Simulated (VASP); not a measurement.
# B2O3 (Cmc2_1) in VASP: Born charges and dielectric tensor with LDA

Aim: the Born charges and dielectric tensor of B2O3 with LDA.

All numbers are computed with VASP 6.6.1; they aren't measurements. Logs are shortened: lines on timing, memory, paths and dates and some standing lists are left out, and cuts for length are marked.

## 1. The structure

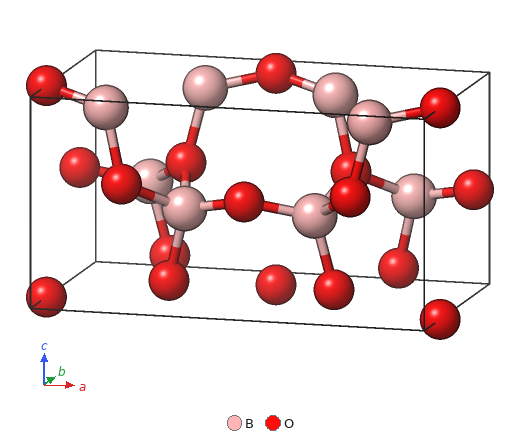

The structure, seen slightly off an axis (boron pink, oxygen red).

The cell is a database's computed one.

## 2. Born charges and dielectric tensor, LDA

INCAR reads:

```
SYSTEM = B2O3
ALGO = Normal
EDIFF = 1E-8
ENCUT = 600
IBRION = 8
ISIF = 2
ISMEAR = 0
LASPH = .True.
LCHARG = .False.
LEPSILON = .True.
LREAL = .False.
LWAVE = .False.
NELM = 100
NSW = 1
PREC = Accurate
SIGMA = 0.02
```

KPOINTS reads:

```
k-points
0
Gamma
  6 6 6
  0 0 0
```

POSCAR reads:

```
B2O3
1.0
    3.9170000000     -2.3124800000      0.0000000000
    3.9170000000      2.3124800000      0.0000000000
    0.0000000000      0.0000000000      4.1358600000
B O
4 6
Direct
    0.0060600000      0.3243100000      0.5676400000
    0.9939400000      0.6756900000      0.0676400000
    0.3243100000      0.0060600000      0.0676400000
    0.6756900000      0.9939400000      0.5676400000
    0.7554100000      0.2445900000      0.5002900000
    0.2445900000      0.7554100000      0.0002900000
    0.9204800000      0.6603300000      0.4185200000
    0.0795200000      0.3396700000      0.9185200000
    0.6603300000      0.9204800000      0.9185200000
    0.3396700000      0.0795200000      0.4185200000
```

Potentials or basis: VASP PAW LDA potentials, release 64 (B, O).

Command:

```
cat potpaw_LDA.64/B/POTCAR potpaw_LDA.64/O/POTCAR > POTCAR
mpirun -np 1 vasp_std > vasp.out
```

OUTCAR:

```text
SYSTEM = B2O3
   EDIFF = 1E-8
   ENCUT = 600
   IBRION = 8
   ISIF = 2
   ISMEAR = 0
   LASPH = .True.
   LEPSILON = .True.
   LREAL = .False.
   NELM = 100
   NSW = 1
   PREC = Accurate

 ion  position               nearest neighbor table
   1  0.006  0.324  0.568-   5 1.38   8 1.50  10 1.51   7 1.51
   2  0.994  0.676  0.068-   6 1.38   7 1.50   9 1.51   8 1.51
   3  0.324  0.006  0.068-   6 1.38  10 1.50   8 1.51   9 1.51
   4  0.676  0.994  0.568-   5 1.38   9 1.50   7 1.51  10 1.51
   5  0.755  0.245  0.500-   1 1.38   4 1.38
   6  0.245  0.755  0.000-   2 1.38   3 1.38
   7  0.920  0.660  0.419-   2 1.50   4 1.51   1 1.51
   8  0.080  0.340  0.919-   1 1.50   3 1.51   2 1.51
   9  0.660  0.920  0.919-   4 1.50   2 1.51   3 1.51
  10  0.340  0.080  0.419-   3 1.50   1 1.51   4 1.51

  LATTYP: Found a base centered orthorhombic cell.
 ALAT       =     4.6249600000
 B/A-ratio  =     1.6938524874
 C/A-ratio  =     0.8942477340

  Lattice vectors:

 A1 = (  -3.9170000000,  -2.3124800000,   0.0000000000)
 A2 = (   3.9170000000,  -2.3124800000,   0.0000000000)
 A3 = (   0.0000000000,   0.0000000000,   4.1358600000)
[... 1178 lines left out ...]
  3X    -1.416221    0.822286   -0.717773    9.411955   -2.308108    0.407832  -36.460846   -2.927265   -3.662117    2.352503   -0.865718   -1.132749   -0.475160   -0.168721    0.547621   18.066703    4.833201    3.044957   -1.508955    0.736841    1.479494    2.827555    0.833349    0.121715    2.621203    0.152043   -1.051610    4.581261   -1.107906    0.962630
  3Y    -0.832661    1.430768   -2.583388    2.298417    6.364963    0.135678   -2.924868  -24.628778   -1.213337   -0.862619   -1.695129    2.431936    1.743510   -0.110900   -0.256365    3.940849    4.442113    1.179775   -0.764091   -1.277937    0.673888    0.430808    4.737857   -0.142661   -2.079573    4.917570   -0.623543   -0.949773    5.819473    0.398016
  3Z    -0.722506    2.585225    6.067215   -0.411352    0.136817   -3.034709   -3.658096   -1.212491  -27.852054    1.135677   -2.429639    5.397000   -0.464857   -0.260734   -1.048065    4.438955    0.921594    4.461927   -0.736438    0.015416    0.822630    0.518201   -1.328621    3.915959   -1.233314    1.205387    4.376428    1.133730    0.367046    6.893669
  4X     9.411955   -2.308108   -0.407832   -1.416221    0.822286    0.717773    2.352503   -0.865718    1.132749  -36.460846   -2.927265    3.662117   18.066703    4.833201   -3.044957   -0.475160   -0.168721   -0.547621    2.827555    0.833349   -0.121715   -1.508955    0.736841   -1.479494    4.581261   -1.107906   -0.962630    2.621203    0.152043    1.051610
  4Y     2.298417    6.364963   -0.135678   -0.832661    1.430768    2.583388   -0.862619   -1.695129   -2.431936   -2.924868  -24.628778    1.213337    3.940849    4.442113   -1.179775    1.743510   -0.110900    0.256365    0.430808    4.737857    0.142661   -0.764091   -1.277937   -0.673888   -0.949773    5.819473   -0.398016   -2.079573    4.917570    0.623543
  4Z     0.411352   -0.136817   -3.034709    0.722506   -2.585225    6.067215   -1.135677    2.429639    5.397000    3.658096    1.212491  -27.852054   -4.438955   -0.921594    4.461927    0.464857    0.260734   -1.048065   -0.518201    1.328621    3.915959    0.736438   -0.015416    0.822630   -1.133730   -0.367046    6.893669    1.233314   -1.205387    4.376428
  5X    18.072060   -3.941385    4.439162   -0.469331   -1.746587    0.464178   -0.469331    1.746587   -0.464178   18.072060    3.941385   -4.439162  -59.089055    0.000000    0.000000    0.557078    0.000000    0.000000    8.983899    5.761018   -1.088131    2.679361   -1.156533    3.225221    2.679361    1.156533   -3.225221    8.983899   -5.761018    1.088131
  5Y    -4.793384    4.423135   -0.938079    0.210105   -0.127821   -0.243753   -0.210105   -0.127821   -0.243753    4.793384    4.423135   -0.938079    0.000000  -13.045294    2.824096    0.000000    0.840594   -0.086566    4.506702    2.418024    0.154461   -0.436614   -0.610987   -0.341394    0.436614   -0.610987   -0.341394   -4.506702    2.418024    0.154461
  5Z     3.023169   -1.168699    4.416936   -0.571017   -0.245270   -1.005224    0.571017   -0.245270   -1.005224   -3.023169   -1.168699    4.416936    0.000000    2.805315  -10.971216    0.000000    0.069344    0.792694   -0.045223    0.634675   -0.897494    2.484403   -0.658036    2.575042   -2.484403   -0.658036    2.575042    0.045223    0.634675   -0.897494
  6X    -0.469331   -1.746587   -0.464178   18.072060   -3.941385   -4.439162   18.072060    3.941385    4.439162   -0.469331    1.746587    0.464178    0.557078    0.000000    0.000000  -59.089055    0.000000    0.000000    2.679361   -1.156533   -3.225221    8.983899    5.761018    1.088131    8.983899   -5.761018   -1.088131    2.679361    1.156533    3.225221
  6Y     0.210105   -0.127821    0.243753   -4.793384    4.423135    0.938079    4.793384    4.423135    0.938079   -0.210105   -0.127821    0.243753    0.000000    0.840594    0.086566    0.000000  -13.045294   -2.824096   -0.436614   -0.610987    0.341394    4.506702    2.418024   -0.154461   -4.506702    2.418024   -0.154461    0.436614   -0.610987    0.341394
  6Z     0.571017    0.245270   -1.005224   -3.023169    1.168699    4.416936    3.023169    1.168699    4.416936   -0.571017    0.245270   -1.005224    0.000000   -0.069344    0.792694    0.000000   -2.805315  -10.971216   -2.484403    0.658036    2.575042    0.045223   -0.634675   -0.897494   -0.045223   -0.634675   -0.897494    2.484403    0.658036    2.575042
  7X     2.612678    2.080055   -1.243624    4.571535    0.950180   -1.123898   -1.496205   -0.773336   -0.727618    2.837633    0.422709   -0.524259    8.980530    4.509892   -0.021105    2.677824   -0.435131   -2.508207  -19.994509   -8.160383    6.492475    0.177590    1.220215    0.454177   -0.542696    0.062917   -0.932920    0.175620    0.122884    0.134979
  7Y    -0.166291    4.927443   -1.197260    1.092995    5.830835    0.363172    0.749070   -1.273991    0.007747    0.846316    4.745639    1.335346    5.756339    2.402600    0.637731   -1.155649   -0.627258    0.659485   -8.160488  -29.168574   -2.710360    1.217963    1.055675    1.113890   -0.063175    1.661641   -0.842700   -0.117080   10.445990    0.632949
  7Z    -1.053026    0.650438    4.437639   -0.962312    0.423786    6.834374    1.470841    0.669701    0.752942   -0.129814    0.136911    3.985982   -1.085226    0.151522   -0.902600   -3.223691    0.337846    2.578652    6.483916   -2.713584  -31.644789   -0.461434   -1.115846    6.293477   -0.918748    0.835910    8.117151   -0.120505    0.623314   -0.452829
  8X     4.571535    0.950180    1.123898    2.612678    2.080055    1.243624    2.837633    0.422709    0.524259   -1.496205   -0.773336    0.727618    2.677824   -0.435131    2.508207    8.980530    4.509892    0.021105    0.177590    1.220215   -0.454177  -19.994509   -8.160383   -6.492475    0.175620    0.122884   -0.134979   -0.542696    0.062917    0.932920
  8Y     1.092995    5.830835   -0.363172   -0.166291    4.927443    1.197260    0.846316    4.745639   -1.335346    0.749070   -1.273991   -0.007747   -1.155649   -0.627258   -0.659485    5.756339    2.402600   -0.637731    1.217963    1.055675   -1.113890   -8.160488  -29.168574    2.710360   -0.117080   10.445990   -0.632949   -0.063175    1.661641    0.842700
  8Z     0.962312   -0.423786    6.834374    1.053026   -0.650438    4.437639    0.129814   -0.136911    3.985982   -1.470841   -0.669701    0.752942    3.223691   -0.337846    2.578652    1.085226   -0.151522   -0.902600    0.461434    1.115846    6.293477   -6.483916    2.713584  -31.644789    0.120505   -0.623314   -0.452829    0.918748   -0.835910    8.117151
  9X    -1.496205    0.773336   -0.727618    2.837633   -0.422709   -0.524259    2.612678   -2.080055   -1.243624    4.571535   -0.950180   -1.123898    2.677824    0.435131   -2.508207    8.980530   -4.509892   -0.021105   -0.542696   -0.062917   -0.932920    0.175620   -0.122884    0.134979  -19.994509    8.160383    6.492475    0.177590   -1.220215    0.454177
  9Y    -0.749070   -1.273991   -0.007747   -0.846316    4.745639   -1.335346    0.166291    4.927443    1.197260   -1.092995    5.830835   -0.363172    1.155649   -0.627258   -0.659485   -5.756339    2.402600   -0.637731    0.063175    1.661641    0.842700    0.117080   10.445990   -0.632949    8.160488  -29.168574    2.710360   -1.217963    1.055675   -1.113890
  9Z     1.470841   -0.669701    0.752942   -0.129814   -0.136911    3.985982   -1.053026   -0.650438    4.437639   -0.962312   -0.423786    6.834374   -3.223691   -0.337846    2.578652   -1.085226   -0.151522   -0.902600   -0.918748   -0.835910    8.117151   -0.120505   -0.623314   -0.452829    6.483916    2.713584  -31.644789   -0.461434    1.115846    6.293477
 10X     2.837633   -0.422709    0.524259   -1.496205    0.773336    0.727618    4.571535   -0.950180    1.123898    2.612678   -2.080055    1.243624    8.980530   -4.509892    0.021105    2.677824    0.435131    2.508207    0.175620   -0.122884   -0.134979   -0.542696   -0.062917    0.932920    0.177590   -1.220215   -0.454177  -19.994509    8.160383   -6.492475
 10Y    -0.846316    4.745639    1.335346   -0.749070   -1.273991    0.007747   -1.092995    5.830835    0.363172    0.166291    4.927443   -1.197260   -5.756339    2.402600    0.637731    1.155649   -0.627258    0.659485    0.117080   10.445990    0.632949    0.063175    1.661641   -0.842700   -1.217963    1.055675    1.113890    8.160488  -29.168574   -2.710360
 10Z     0.129814    0.136911    3.985982   -1.470841    0.669701    0.752942    0.962312    0.423786    6.834374    1.053026    0.650438    4.437639    1.085226    0.151522   -0.902600    3.223691    0.337846    2.578652    0.120505    0.623314   -0.452829    0.918748    0.835910    8.117151    0.461434   -1.115846    6.293477   -6.483916   -2.713584  -31.644789

 Eigenvectors and eigenvalues of the dynamical matrix
   1 f  =   36.788565 THz   231.149369 2PiTHz 1227.134428 cm-1   152.145210 meV
   2 f  =   36.785162 THz   231.127989 2PiTHz 1227.020924 cm-1   152.131137 meV
   3 f  =   34.962894 THz   219.678344 2PiTHz 1166.236622 cm-1   144.594848 meV
   4 f  =   32.678914 THz   205.327672 2PiTHz 1090.051239 cm-1   135.149068 meV
   5 f  =   31.105513 THz   195.441703 2PiTHz 1037.568234 cm-1   128.642008 meV
   6 f  =   29.335344 THz   184.319400 2PiTHz  978.521733 cm-1   121.321178 meV
[... 19 lines left out ...]
  26 f  =    8.912516 THz    55.998988 2PiTHz  297.289525 cm-1    36.859187 meV
  27 f  =    8.537391 THz    53.642007 2PiTHz  284.776694 cm-1    35.307794 meV
  28 f/i=    0.003861 THz     0.024257 2PiTHz    0.128775 cm-1     0.015966 meV
  29 f/i=    0.003907 THz     0.024550 2PiTHz    0.130329 cm-1     0.016159 meV
  30 f/i=    0.004882 THz     0.030677 2PiTHz    0.162861 cm-1     0.020192 meV

 MACROSCOPIC STATIC DIELECTRIC TENSOR IONIC CONTRIBUTION
 ------------------------------------------------------
           3.243194    -0.000000    -0.000000
          -0.000000     3.219601    -0.000000
           0.000000    -0.000000     3.195631
 ------------------------------------------------------

 ELASTIC MODULI CONTR FROM IONIC RELAXATION (kBar)
 Direction    XX          YY          ZZ          XY          YZ          ZX
 --------------------------------------------------------------------------------
 XX       -2886.4188   -950.2602   -412.8339      0.0000      0.0000     -0.0000
 YY        -950.2602  -1834.5365   -563.4992      0.0000     -0.0000     -0.0000
 ZZ        -412.8339   -563.4992   -962.5169     -0.0000     -0.0000     -0.0000
 XY           0.0000      0.0000      0.0000   -582.5313     -0.0000      0.0000
 YZ           0.0000     -0.0000     -0.0000     -0.0000   -159.5144      0.0000
 ZX          -0.0000     -0.0000     -0.0000      0.0000      0.0000   -246.7322
 --------------------------------------------------------------------------------

 PIEZOELECTRIC TENSOR IONIC CONTR  for field in x, y, z        (C/m^2)
          XX          YY          ZZ          XY          YZ          ZX
  --------------------------------------------------------------------------------
  x     0.00000    -0.00000    -0.00000     0.00000    -0.00000    -0.43975
  y     0.00000    -0.00000    -0.00000     0.00000     0.19843     0.00000
  z    -0.16353     0.04118     0.01213    -0.00000     0.00000     0.00000
```

Wall time 39 min (1 thread of Intel Xeon Platinum 8488C (Sapphire Rapids), shared host); peak memory 0.73 GiB.

What came out:

| Property | Result |
| --- | --- |
| Band gap on the k mesh | 8.34 eV, indirect (least direct gap 8.63 eV) |
| Electronic dielectric tensor (diagonal) | 3.11, 2.96, 3.01 |
| Born charges (mean of the diagonal) | B +2.58; O -1.72 e |
| Highest phonon frequency at Γ, LO-TO splitting left out | 1227 cm⁻¹ |

Phonon frequencies in cm⁻¹ (negative: imaginary):
```csv
q point,frequencies
"(0.000, 0.000, 0.000)",0 0 0 285 297 328 379 441 514 542 573 583 664 694 701 760 795 802 837 842 858 859 896 936 979 1038 1090 1166 1227 1227
```

Electronic dielectric tensor:
```
3.11 0.00 0.00
0.00 2.96 0.00
0.00 0.00 3.01
```

Born effective charge tensors (e):
atom 1, B
```
 2.88 -0.18  0.11
 0.14  2.40 -0.05
-0.05 -0.02  2.46
```
atom 2, B
```
 2.88 -0.18 -0.11
 0.14  2.40  0.05
 0.05  0.02  2.46
```
atom 3, B
```
 2.88  0.18  0.11
-0.14  2.40  0.05
-0.05  0.02  2.46
```
atom 4, B
```
 2.88  0.18 -0.11
-0.14  2.40 -0.05
 0.05 -0.02  2.46
```
atom 5, O
```
-2.97  0.00  0.00
 0.00 -1.11  0.04
 0.00  0.02 -1.09
```
atom 6, O
```
-2.97  0.00  0.00
 0.00 -1.11 -0.04
 0.00 -0.02 -1.09
```
atom 7, O
```
-1.40 -0.50  0.39
-0.52 -1.84 -0.10
 0.24 -0.16 -1.91
```
atom 8, O
```
-1.40 -0.50 -0.39
-0.52 -1.84  0.10
-0.24  0.16 -1.91
```
atom 9, O
```
-1.40  0.50  0.39
 0.52 -1.84  0.10
 0.24  0.16 -1.91
```
atom 10, O
```
-1.40  0.50 -0.39
 0.52 -1.84 -0.10
-0.24 -0.16 -1.91
```
